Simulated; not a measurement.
**Geometry relaxation of CaSiO3**

System: CaSiO3 (10 atoms in the cell).
Method: DFT PBEsol, scalar-relativistic, plane waves, PAW, no spin polarisation.

The structure derives from a Materials Project entry.

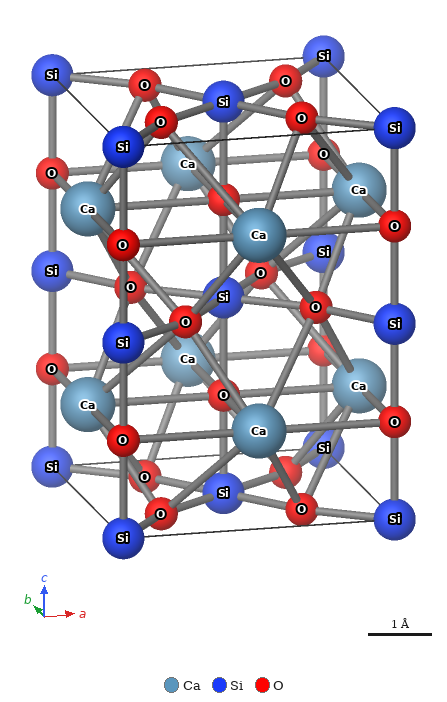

*The structure as given in the input (ball-and-stick view of the cell 2 times as large as that of the calculation, set on its symmetry axes, seen slightly off an axis).*

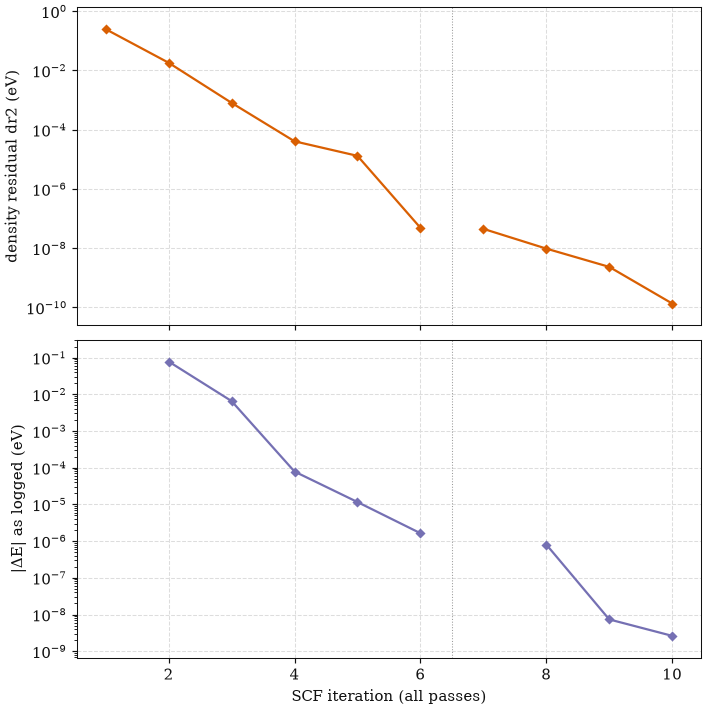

*Convergence of the self-consistent field: density residual dr2 and size of the energy change against the SCF iteration. The dotted lines part the SCF passes of the relaxation: geometry steps, rejected trials and re-solves on a re-selected basis.*

The passes take 6 and 4 iterations.

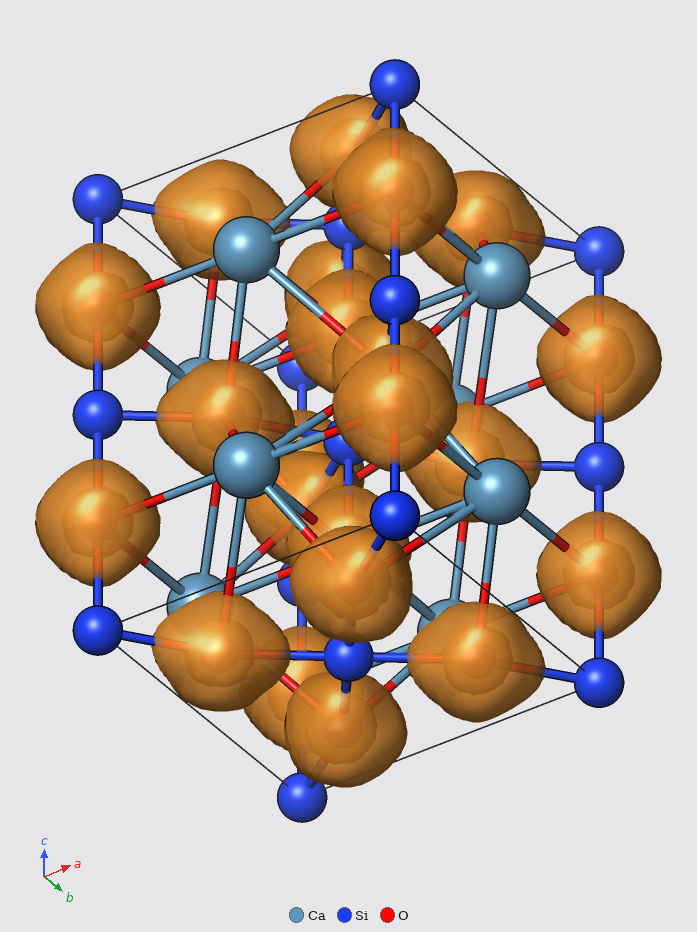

*Isosurface of the electron localisation function at 0.75 (orange), seen at an oblique angle. Core shells and regions of very low density are left out. Sticks mark near contacts. The outline is the cell set on symmetry axes.*

Values along some short contacts: Ca–O (2.12 Å): the ELF peaks at about 0.85 in the valence shell of O, 0.6 Å from its nucleus, and drops to about 0.10 between the two atoms. The fields are those of the smooth PAW valence density.

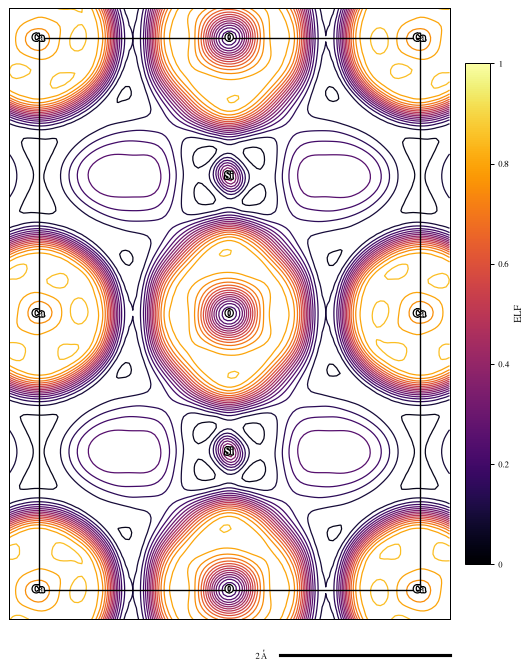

*Electron localisation function on the (100) plane of the conventional cell.*

Atoms in the plane: Ca, Si and O. Ca–O (2.25 Å): the ELF peaks at about 0.80 in the valence shell of O, 0.6 Å from its nucleus, and drops to about 0.10 between the two atoms. The strong features right at Ca lie inside the PAW spheres (semicore, d or f shells) and say nothing about bonding.

These pictures come from the run below.

**Input**
```yaml
crystal:
  lattice:
    - [-2.247713337, 2.247713337, 3.2523694486]
    - [2.247713337, -2.247713337, 3.2523694486]
    - [2.247713337, 2.247713337, -3.2523694486]
  atoms:
    - { symbol: Ca, position: [0.25, 0.75, 0.5] }
    - { symbol: Ca, position: [0.75, 0.25, 0.5] }
    - { symbol: Si, position: [0.0, 0.0, 0.0] }
    - { symbol: Si, position: [0.5, 0.5, 0.0] }
    - { symbol: O, position: [0.75, 0.75, 0.0] }
    - { symbol: O, position: [0.7854217229, 0.2854217229, 0.0708434458] }
    - { symbol: O, position: [0.2145782771, 0.7145782771, 0.9291565542] }
    - { symbol: O, position: [0.7145782771, 0.7854217229, 0.5] }
    - { symbol: O, position: [0.2854217229, 0.2145782771, 0.5] }
    - { symbol: O, position: [0.25, 0.25, 0.0] }
basis:
  ecutwfc: 420
kpoints:
  mp_grid: { grid: [8, 8, 8] }
hamiltonian:
  xc: pbesol
scf:
  occupations: { method: fixed }
output:
  forces: true
  stress: true
  eigenvalues: true
  write_density: true
  write_potential: true
  elf: true
  volumetric_format: npy
relax:
  adjacent_minimum: "off"
  f_tol: 0.002
  max_steps: 60
  cell: { stress_tol: 0.074, p_target: 148.0 }
```

Launched with:
```bash
dft run input.yaml --threads 2 --pin off --max-ram 5120MiB --backend cpu --events-out ev --progress --plain --runs-dir out
```

**Log**
```
Engine: dft, x86_64-unknown-linux-gnu
Pseudopotentials: kind: paw
Pseudopotential: Ca, paw, valence charge 10, recommended cutoff 420 eV (normal), Ca.paw
Pseudopotential: Si, paw, valence charge 4, recommended cutoff 420 eV (normal), Si.paw
Pseudopotential: O, paw, valence charge 6, recommended cutoff 420 eV (normal), O.paw
Functional definition: PBEsol
  exchange = pbesol_x
  correlation = pbesol_c
Crystal: 10 atoms, lattice volume = 65.727 Å³
Basis set: ecut = 420 eV, 1267 PW (Γ), exchange–correlation on 64×64×64 points (8 copies of the dense FFT grid, shifted against one another)
Bands: 42, of which v1, the nominal top of the filled ones, is band 32 counted from 1 (31 counted from 0)
Symmetry: 16 space group operations
Space group: I4/mcm (ITA 140), of the structure as read, at distance tolerance 4.0e-5 Å
k-points: 59 of 512
Non-local potential: Ca, projectors of the file, l = 0: 3, l = 1: 2, l = 2: 2
Non-local potential: Si, projectors of the file, l = 0: 2, l = 1: 2, l = 2: 2
Non-local potential: O, projectors of the file, l = 0: 2, l = 1: 2, l = 2: 1
PAW form: soft (Blöchl's): semilocal exchange-correlation on the pseudo side does not see the compensation charge
PAW frozen core: Ca, regenerated for the run's functional, and the local potential with it (the file was generated under x = pbe(κ = 0.804, μ = 0.2195149727645171), c = pbe(β = 0.06672455060314922))
PAW frozen core: Si, regenerated for the run's functional, and the local potential with it (the file was generated under x = pbe(κ = 0.804, μ = 0.2195149727645171), c = pbe(β = 0.06672455060314922))
PAW frozen core: O, regenerated for the run's functional, and the local potential with it (the file was generated under x = pbe(κ = 0.804, μ = 0.2195149727645171), c = pbe(β = 0.06672455060314922))
PAW one-centre angular grid: Ca, 110 points (default); XC on 64 Gauss nodes
PAW one-centre angular grid: Si, 110 points (default); XC on 64 Gauss nodes
PAW one-centre angular grid: O, 110 points (default); XC on 64 Gauss nodes
Initial density: superposition of atomic densities (neutral atoms: chi_scale 0, normalization atom), corrected by the library's trained network
Initial wavefunctions: pseudopotential atomic-orbital guess
Functional: x = pbesol(κ = 0.804, μ = 0.12345679012345678), c = pbesol(β = 0.046)
SCF iter   1: F=—  HF=-8200.989503 eV  |F-HF|=—  |Δ(HF+E_count)|=         —  Δρ=2.22e-2  dr2=2.48e-1  ethr=1.77e-3  ⟨swp⟩=6.3  Hψ=11685  notcnv=0  defer=389
preconditioner: auto → none  [insulator: Δε(μ)=4.853 eV  Ē_g=19.511 eV  n_scr=14 (ndim 8)  ℏωp=35.5 eV  f_vac=0.000  ε∞_Penn≈4.3]
SCF iter   2: F=—  HF=-8200.911218 eV  |F-HF|=—  |Δ(HF+E_count)|=   7.83e-2  Δρ=6.83e-3  dr2=1.82e-2  ethr=3.88e-4  ⟨swp⟩=2.9  Hψ=4572  notcnv=0  defer=460
SCF iter   3: F=—  HF=-8200.904680 eV  |F-HF|=—  |Δ(HF+E_count)|=   6.54e-3  Δρ=1.49e-3  dr2=8.07e-4  ethr=2.85e-5  ⟨swp⟩=3.0  Hψ=4207  notcnv=0  defer=470
SCF iter   4: F=—  HF=-8200.904601 eV  |F-HF|=—  |Δ(HF+E_count)|=   7.86e-5  Δρ=3.87e-4  dr2=4.06e-5  ethr=1.26e-6  ⟨swp⟩=2.0  Hψ=4273  notcnv=0  defer=472
SCF iter   5: F=—  HF=-8200.904613 eV  |F-HF|=—  |Δ(HF+E_count)|=   1.16e-5  Δρ=1.84e-4  dr2=1.31e-5  ethr=6.34e-8  ⟨swp⟩=2.1  Hψ=4053  notcnv=0  defer=405
SCF iter   6: F=-8200.904611 eV  HF=-8200.904611 eV  |F-HF|=1.17e-8  |Δ(HF+E_count)|=   1.64e-6  Δρ=1.51e-5  dr2=4.89e-8  ethr=1.56e-10  ⟨swp⟩=18.0  Hψ=24281  notcnv=0
SCF 1 converged in 6 iterations: F = -8200.904611 eV  dr2 = 4.89e-8
  greatest PAW one-centre occupation: 0.996 electrons in one spin orbital (limit 2), on the Ca atom at site 1 (counted from 0), in its partial waves of l = 0
relax step   1: F+E_penalty+E_count = -8200.90461141 eV  Δ(F+E_penalty+E_count) = +0.000e0 eV  max|allowed force component| = 4.162e-4 eV/Å  Δτ_max = 0.0000 Å  P = +147.970 GPa  Ω = 65.727 Å³  (6 SCF iters, dr2 threshold 1.00e-7 eV, accepted)
Initial density: handed on by an earlier stage of this run
Initial wavefunctions: pseudopotential atomic-orbital guess (no wavefunctions were taken with the density)
iter 1 solved again at ethr=8.13e-8 eV; its pass at ethr=3.10e-3 eV (dr2=5.20e-5 eV) is discarded
SCF iter   1: F=—  HF=-8200.904611 eV  |F-HF|=—  |Δ(HF+E_count)|=         —  Δρ=1.47e-5  dr2=4.50e-8  ethr=8.13e-8  ⟨swp⟩=3.5  Hψ=18305  notcnv=0  defer=462
preconditioner: auto → none  [insulator: Δε(μ)=5.193 eV  Ē_g=19.684 eV  n_scr=14 (ndim 8)  ℏωp=35.5 eV  f_vac=0.000  ε∞_Penn≈4.2]
SCF iter   2: F=—  HF=-8200.904611 eV  |F-HF|=—  |Δ(HF+E_count)|=   8.07e-7  Δρ=7.08e-6  dr2=9.69e-9  ethr=7.03e-11  ⟨swp⟩=2.1  Hψ=4293  notcnv=0  defer=425
SCF iter   3: F=—  HF=-8200.904611 eV  |F-HF|=—  |Δ(HF+E_count)|=   7.35e-9  Δρ=3.50e-6  dr2=2.34e-9  ethr=1.51e-11  ⟨swp⟩=2.0  Hψ=3719  notcnv=0  defer=425
SCF iter   4: F=-8200.904611 eV  HF=-8200.904611 eV  |F-HF|=6.73e-11  |Δ(HF+E_count)|=   2.62e-9  Δρ=5.95e-7  dr2=1.36e-10  ethr=1.00e-12  ⟨swp⟩=15.0  Hψ=20428  notcnv=0
SCF 2 converged in 4 iterations: F = -8200.904611 eV  dr2 = 1.36e-10
relax step   2: F+E_penalty+E_count = -8200.90461143 eV  Δ(F+E_penalty+E_count) = -1.844e-8 eV  max|allowed force component| = 3.979e-4 eV/Å  Δτ_max = 0.0000 Å  P = +147.971 GPa  Ω = 65.727 Å³  stress off target by 7.17e-2 GPa  SCF on the basis re-selected at this cell (its energy is not comparable with the rows above)  (4 SCF iters)
basis re-selected at this cell: Δ(F+E_penalty+E_count) = -1.844e-8 eV, ΔP = +0.000 GPa vs the last step (what re-selecting the basis moved, of the pressure what is left beyond the Pulay correction that the steps carried, after the strain that the cell walked since its last selection, with what the two solves' SCF thresholds leave and, on support functions, any second-order correction that the steps lacked; it is no measure of the basis error at this ecutwfc). This SCF's stress stands 7.17e-2 GPa from its target on what of the cell is left free (relax.cell.stress_tol is 7.40e-2 GPa) and its largest allowed force component is 3.98e-4 eV/Å (relax.f_tol is 2.00e-3 eV/Å): within both
SCF converged after 4 iterations
Free energy (F): -8200.904611 eV
Harris-Foulkes:  -8200.904611 eV  (|F-HF|=6.73e-11)
Internal energy: -8200.904611 eV  (E = F + TS)
E sigma→0 (E₀):  -8200.904611 eV
Fermi energy:    16.406104 eV
--- Per-component energies (eV) ---
  E_band       = 278.541143
  E_kinetic    = 1824.854844
  E_local      = -2054.732871  (includes V_loc(G=0)·N_el)
  E_nonlocal   = 481.903012
  E_hartree    = 720.579590
  E_xc         = -856.127337
  E_vxc        = -1046.043202  (∫ρ·V_xc dr)
  E_paw        = -3602.964620  (= ΣΔE_a)
  E_vpaw       = -368.616091  (= ΣTr[D̂ρ^β])
  E_aug_tail   = 0.016252  (compensation charges beyond the density's cutoff)
  E_ewald      = -4714.945919
  E_core_change = 0.512437  (= ΣΔE_core)
  E_smearing   = -0.000000  (= −TS)
  E_closure    = 0.000000  (closes the sum)
  Σ components = -8200.904611   (vs F -8200.904611, Δ=0.00e0)
--- Forces (eV/Å), atoms counted from 1 ---
  atom   1  Ca     0.00000000    -0.00000000     0.00000000
  atom   2  Ca    -0.00000000    -0.00000000    -0.00000000
  atom   3  Si     0.00000000     0.00000000    -0.00000000
  atom   4  Si     0.00000000     0.00000000     0.00000000
  atom   5  O     -0.00000000     0.00000000    -0.00000000
  atom   6  O      0.00039786     0.00039786     0.00000000
  atom   7  O     -0.00039786    -0.00039786    -0.00000000
  atom   8  O      0.00039786    -0.00039786    -0.00000000
  atom   9  O     -0.00039786     0.00039786     0.00000000
  atom  10  O      0.00000000     0.00000000     0.00000000
  max |Σ_I F_I| component: 7.37e-18 eV/Å
--- Stress (GPa, compression-positive) ---
      147.928280       0.000000       0.000000
        0.000000     147.928280       0.000000
        0.000000      -0.000000     148.055686
  P = ⅓ Tr σ = 147.9707 GPa (1479.707 kbar)
--- Band table (eV; the first three rows and the last of 59) ---
  k-point 0: bands = ["-20.8165", "-20.4553", "-6.5280", "-3.4412", "-3.4114", "-3.4114", "-3.1275", "-2.7661", "-2.7661", "-2.1834", "-1.8259", "-1.8259", "-1.3976", "-0.4706", "2.9883", "7.7525", "7.7630", "7.7630", "10.6717", "10.9596", "10.9596", "12.6976", "12.8568", "14.1542", "14.2522", "14.2522", "15.6369", "15.6450", "15.6514", "15.6514", "16.3963", "16.3963", "21.5987", "23.1471", "23.4405", "23.4405", "23.7075", "24.6282", "24.6282", "24.7345", "26.1906", "26.2426"]
  k-point 1: bands = ["-20.7947", "-20.4699", "-6.5659", "-4.1029", "-3.8213", "-3.5369", "-3.0986", "-2.6221", "-2.1462", "-1.9662", "-1.8326", "-1.8156", "-1.1066", "-0.3348", "3.4107", "7.7411", "7.7727", "7.8758", "10.6564", "10.7867", "11.0209", "12.2650", "12.8083", "13.7284", "13.9040", "14.1259", "15.2408", "15.4651", "15.4664", "15.6508", "16.0262", "16.4061", "21.9910", "23.4810", "23.5109", "23.9630", "24.2079", "24.7942", "24.8842", "25.1436", "26.1806", "26.4969"]
  k-point 2: bands = ["-20.7412", "-20.5047", "-6.6881", "-4.7076", "-4.4749", "-3.8231", "-3.2812", "-2.2545", "-2.0540", "-1.8089", "-1.4404", "-1.0464", "-0.6761", "-0.1392", "4.4974", "7.7002", "7.7851", "8.2654", "9.9205", "11.1400", "11.1887", "11.2216", "12.7300", "12.8274", "13.4444", "13.8012", "14.2401", "15.0111", "15.0379", "15.1175", "15.2354", "16.3824", "22.9705", "23.7949", "24.3603", "25.0089", "25.0451", "25.5250", "25.6961", "25.9028", "26.0639", "26.7992"]
  k-point 58: bands = ["-20.6744", "-20.5461", "-7.1298", "-4.9615", "-4.9615", "-3.9777", "-3.3010", "-1.8650", "-1.8650", "-1.7294", "-1.1736", "-0.2684", "-0.2684", "-0.1370", "6.7673", "7.6113", "7.6113", "8.6505", "8.9556", "9.6095", "11.6970", "11.6970", "12.4097", "12.5658", "12.7002", "13.2029", "13.2029", "13.5924", "13.5924", "14.8010", "14.8010", "16.3481", "24.4298", "24.5257", "24.6418", "25.5079", "25.6926", "26.6847", "26.9920", "26.9920", "27.2632", "27.2632"]
--- Relaxed structure (1 steps of the walk, 1 accepted, 1 SCFs on fresh bases) ---
  F+E_penalty+E_count = -8200.90461143 eV   max|allowed force component| = 3.979e-4 eV/Å   (the final SCF, on the basis selected at the relaxed cell)
  cell:  # Å, volume = 65.7267 Å³
    - [-2.247713337, 2.247713337, 3.2523694486]
    - [2.247713337, -2.247713337, 3.2523694486]
    - [2.247713337, 2.247713337, -3.2523694486]
  atoms:
    - { symbol: Ca, position: [0.25000000000000006, 0.7499999999999999, 0.49999999999999994] }
    - { symbol: Ca, position: [0.7499999999999999, 0.25000000000000006, 0.49999999999999994] }
    - { symbol: Si, position: [0.0, 0.0, 0.0] }
    - { symbol: Si, position: [0.5, 0.5, 0.0] }
    - { symbol: O, position: [0.7500000000000001, 0.7500000000000001, 0.0] }
    - { symbol: O, position: [0.7854217229, 0.2854217229, 0.07084344580000002] }
    - { symbol: O, position: [0.21457827710000002, 0.7145782771, 0.9291565542] }
    - { symbol: O, position: [0.7145782770999999, 0.7854217229, 0.5] }
    - { symbol: O, position: [0.2854217229, 0.21457827709999996, 0.5] }
    - { symbol: O, position: [0.25, 0.25, 0.0] }
```

**Trajectory as extended XYZ (Å, eV, eV/Å), 2 frames, from step=1 to step=2**
```
10
Lattice="-2.2477 2.2477 3.2524 2.2477 -2.2477 3.2524 2.2477 2.2477 -3.2524" Properties=species:S:1:pos:R:3:forces:R:3 step=1 energy=-8200.90461 pressure_GPa=147.97
Ca    2.2477    0.0000    1.6262    0.0000   0.0000   0.0000
Ca    0.0000    2.2477    1.6262    0.0000   0.0000   0.0000
Si    0.0000    0.0000    0.0000    0.0000   0.0000   0.0000
Si    0.0000    0.0000    3.2524    0.0000   0.0000   0.0000
O     0.0000    0.0000    4.8786    0.0000   0.0000   0.0000
O    -0.9646    1.2831    3.2524    0.0004   0.0004   0.0000
O     3.2123    0.9646    0.0000   -0.0004  -0.0004   0.0000
O     1.2831    0.9646    3.2524    0.0004  -0.0004   0.0000
O     0.9646    1.2831    0.0000   -0.0004   0.0004   0.0000
O     0.0000    0.0000    1.6262    0.0000   0.0000   0.0000
10
Lattice="-2.2477 2.2477 3.2524 2.2477 -2.2477 3.2524 2.2477 2.2477 -3.2524" Properties=species:S:1:pos:R:3:forces:R:3 step=2 energy=-8200.90461 pressure_GPa=147.97
Ca    2.2477    0.0000    1.6262    0.0000   0.0000   0.0000
Ca    0.0000    2.2477    1.6262    0.0000   0.0000   0.0000
Si    0.0000    0.0000    0.0000    0.0000   0.0000   0.0000
Si    0.0000    0.0000    3.2524    0.0000   0.0000   0.0000
O     0.0000    0.0000    4.8786    0.0000   0.0000   0.0000
O    -0.9646    1.2831    3.2524    0.0004   0.0004   0.0000
O     3.2123    0.9646    0.0000   -0.0004  -0.0004   0.0000
O     1.2831    0.9646    3.2524    0.0004  -0.0004   0.0000
O     0.9646    1.2831    0.0000   -0.0004   0.0004   0.0000
O     0.0000    0.0000    1.6262    0.0000   0.0000   0.0000
```

**Summary**

```tsv
quantity	value
outcome	converged
space group (tolerance 0.01 Å)	I4/mcm (140)
electrons treated	64
free energy	−8200.9046 eV
Fermi energy	16.406 eV
gap on the k-point mesh	5.19 eV
pressure	147.97 GPa
final volume	65.73 Å³
largest force (length of the vector) at the end	0.001 eV/Å
final cell	a = 4.548 Å, b = 4.548 Å, c = 4.548 Å, α = 120.76°, β = 120.76°, γ = 88.69°
hardware	2 threads of AMD EPYC (Zen 3), 189 GiB of memory available, shared host
wall time	28 s (CPU time 50 s)
peak memory	0.46 GiB
```

The cell was relaxed to the target pressure of the input; what is minimised is then the enthalpy E + pV.
